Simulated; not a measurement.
## Electronic structure of K2PtI6 in real space

Input

```
crystal:
  lattice:
    - [7.6579398247, 0.0, 0.0]
    - [0.0, 7.6579398247, 0.0]
    - [0.0, 0.0, 11.9410776852]
  atoms:
    - { symbol: K, position: [0.5, 0.0, 0.75] }
    - { symbol: K, position: [0.0, 0.5, 0.75] }
    - { symbol: K, position: [0.5, 0.0, 0.25] }
    - { symbol: K, position: [0.0, 0.5, 0.25] }
    - { symbol: Pt, position: [0.5, 0.5, 0.5] }
    - { symbol: Pt, position: [0.0, 0.0, 0.0] }
    - { symbol: I, position: [0.7045870041, 0.1931096916, 0.0] }
    - { symbol: I, position: [0.6931096916, 0.2045870041, 0.5] }
    - { symbol: I, position: [0.3068903084, 0.7954129959, 0.5] }
    - { symbol: I, position: [0.2954129959, 0.8068903084, 0.0] }
    - { symbol: I, position: [0.7954129959, 0.6931096916, 0.5] }
    - { symbol: I, position: [0.2045870041, 0.3068903084, 0.5] }
    - { symbol: I, position: [0.0, 0.0, 0.2258492567] }
    - { symbol: I, position: [0.5, 0.5, 0.2741507433] }
    - { symbol: I, position: [0.0, 0.0, 0.7741507433] }
    - { symbol: I, position: [0.5, 0.5, 0.7258492567] }
    - { symbol: I, position: [0.8068903084, 0.7045870041, 0.0] }
    - { symbol: I, position: [0.1931096916, 0.2954129959, 0.0] }
kpoints:
  mp_grid: { grid: [4, 4, 2] }
  band_path:
    path:
      - [0.0, 0.0, 0.0]
      - [0.0, 0.5, 0.0]
      - [0.5, 0.5, 0.0]
      - [0.0, 0.0, 0.5]
      - [0.0, 0.5, 0.5]
      - [0.5, 0.5, 0.5]
    npoints: 1
hamiltonian:
  xc: pbe
scf:
  occupations: { method: fermi_dirac, width: 0.02 }
  n_extra_bands: 16
magnetization:
  noncollinear: true
  spin_orbit: true
output:
  forces: true
  stress: true
  eigenvalues: true
  write_density: true
  write_potential: true
  elf: true
  volumetric_format: npy
```

Below, planes, directions and counts refer to the conventional cell (a = 7.66 Å, b = 7.66 Å, c = 11.94 Å, α = 90.00°, β = 90.00°, γ = 90.00°).

Space group P4/mnc; a structure from a database of computed crystals, not necessarily the ambient phase; started from the database structure prototype, which need not be the ambient phase.

These are results of DFT, PBE with spin-orbit coupling, plane waves, PAW, not measurements.

In a PAW calculation such maps are meaningful between the atoms, not at the nuclei.

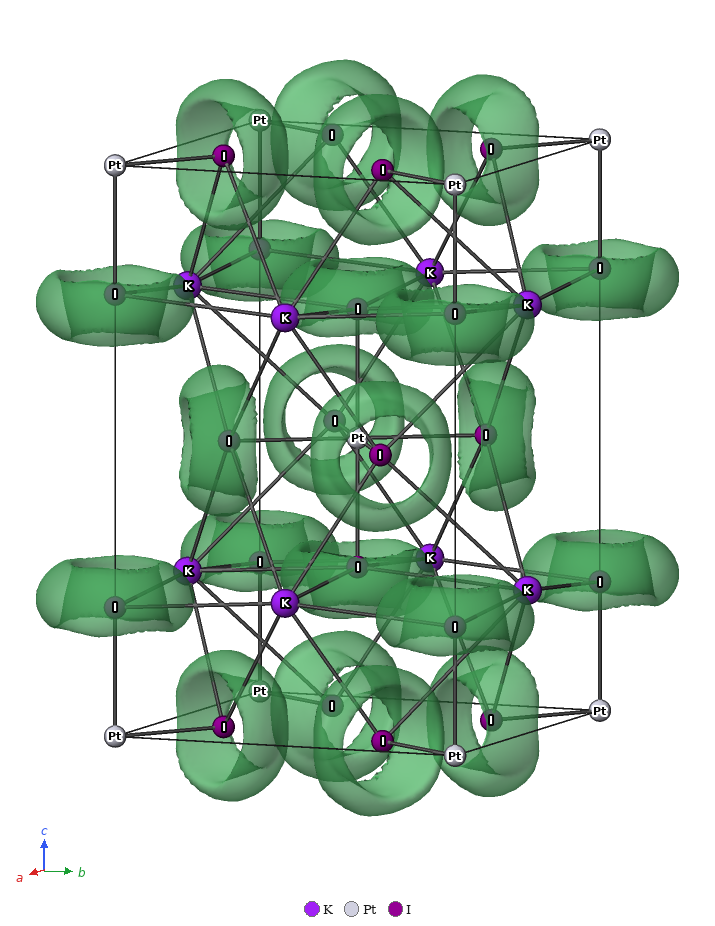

Figure 1. Isosurface of the electron localisation function at 0.75 (green), seen slightly off an axis. Core shells and regions of very low density are left out. Sticks mark near contacts.

Describe the localisation domains.

Answer. At this value the surface marks out twelve regions wrapped around I (the valence shell of each), counted in one cell of 18 atoms. Regions shared between cells count once. Profiles from the grid: Pt–I (2.70 Å): the ELF is about 0.55 at the midpoint. K–I (3.68 Å): the ELF peaks at about 0.85 in the valence shell of I, 1.3 Å from its nucleus, and drops to about 0 between the two atoms (a largely ionic contact).

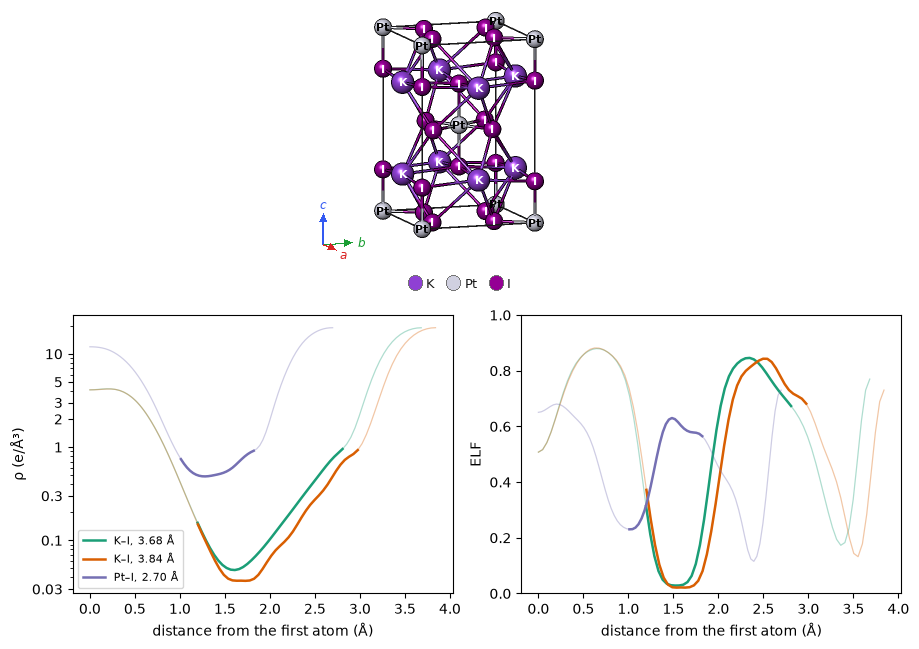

Figure 2. Valence pseudo-density and electron localisation function along straight lines between neighbouring atoms. Thin, pale parts lie inside the atomic spheres. The structure is drawn too.

What can be read from the curves?

Answer. K–I (3.68 Å): ρ is about 0.07 e/Å³ halfway, with its minimum of 0.05 e/Å³ about 1.6 Å from K; the ELF peaks at about 0.85 in the valence shell of I, 1.3 Å from its nucleus, and drops to about 0 between the two atoms: an ionic contact with no shared pair.
K–I (3.84 Å): ρ is about 0.05 e/Å³ halfway, with its minimum of 0.04 e/Å³ about 1.7 Å from K; the ELF peaks at about 0.85 in the valence shell of I, 1.3 Å from its nucleus, and drops to about 0 between the two atoms (a largely ionic contact).
Pt–I (2.70 Å): the density is about 0.49 e/Å³ at the midpoint; the ELF is about 0.55 at the midpoint.

Does the calculation make it a metal, or give it a gap?

Answer. It is gapped, with a Kohn–Sham gap of 0.65 eV on the k-point mesh, an upper bound to the gap of this method.

Time and hardware: the run behind this (18 atoms in its input) took 17 s of wall time on one NVIDIA H100 GPU, with 4 threads of AMD EPYC 7R13 (Zen 3). The host was shared with other jobs. The program was a development build.
